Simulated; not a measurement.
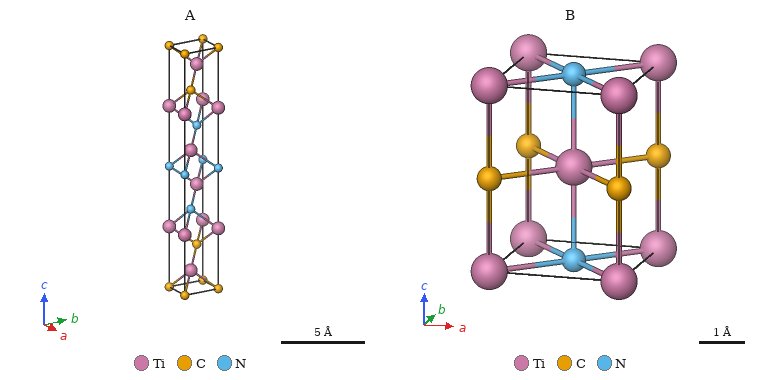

Two structures of Ti2CN, each relaxed to rest (conventional cells in solid outline, small ones repeated, not to one scale). Method: DFT PBE, scalar-relativistic, plane waves, PAW, without spin polarisation.

Question: Which two forms are compared?

Answer: A: 12 atoms a cell on a primitive hexagonal lattice, P-3m1. B: 4 atoms a cell on a primitive tetragonal lattice, P4/mmm.

Question: Which is the more stable form at this level of theory?

Answer: B is lower, by 23 meV/atom at this level of theory (energies at zero smearing). Volumes: A 9.9, B 9.9 Å³/atom.

One or both may be structure types tried for this composition rather than known phases.

Timing: of two timed runs behind this, the shorter took 47 s of wall time and the longer 3.6 min, on 2 to 4 threads of Intel Xeon 6975P-C (Granite Rapids) or Intel Xeon at 2.5 GHz (Skylake/Cascade Lake). Shared hosts; development build.
